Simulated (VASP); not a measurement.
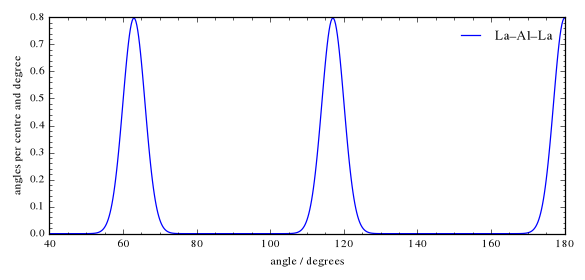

Bond-angle distributions computed from the structure of LaAl₂; each angle is a Gaussian of σ = 3.0°. Bonds counted: Al–La up to 3.77 Å. Basis of the simulation: a cell listed in the Materials Project, as set up for an electronic-structure calculation.

Where do the angles cluster?

Answer. La–Al–La: 63° (6 per centre); 117° (6 per centre); 180° (3 per centre)

The structure has space group Fd-3m (No. 227); other forms of this composition would give other results.

Timing: the PBE single point behind this (6 atoms in its input) took 58 s (wall time) on one MPI rank of Intel Xeon 6975P-C (Granite Rapids). The command was `mpirun -np 1 vasp_std > vasp.out`. The host was shared, so the time is rough.
